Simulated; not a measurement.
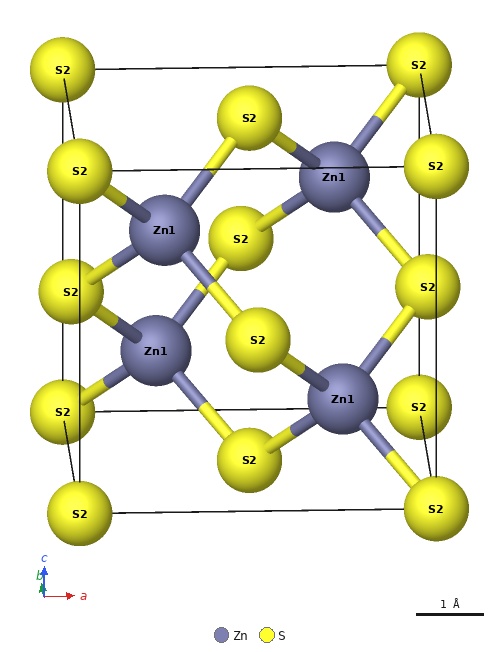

This is solid ZnS (built on the measured structure type) at its r2SCAN-relaxed geometry. The picture is a ball-and-stick view of the conventional cell (4 times the calculation's cell), seen from a free direction. Lengths and directions refer to the drawn axes.

Method: DFT, HSE06, plane waves, PAW. (plane-wave cutoff 420 eV; k-point mesh 6 × 6 × 6; occupations fixed; no spin polarisation)

Change: The cell is strained by 0.0 % along b and −1.1 % across it (volume −2.3 %). The atoms were relaxed with r2SCAN under that strain, and this is a single point on that geometry.

What does the calculation give for the changed structure?

Some distances before and after: S–Zn 2.333 → 2.315 Å. The space group (tolerance 0.01 Å) goes from F-43m (No. 216) to I-4m2 (No. 119). The energy rises by 7.4 meV per atom. Pressure: 1.6 GPa before, 3.6 GPa after. The principal stresses (compression positive) are 3.3 GPa along b and 3.8 GPa across it. All forces vanish by symmetry.

Of two timed runs behind this (HSE06 single point; inputs of 2 atoms), the shorter took 17 s of wall time and the longer 20 s, on 4 threads of Arm Neoverse V2. The hosts were shared with other jobs. The program was a development build.
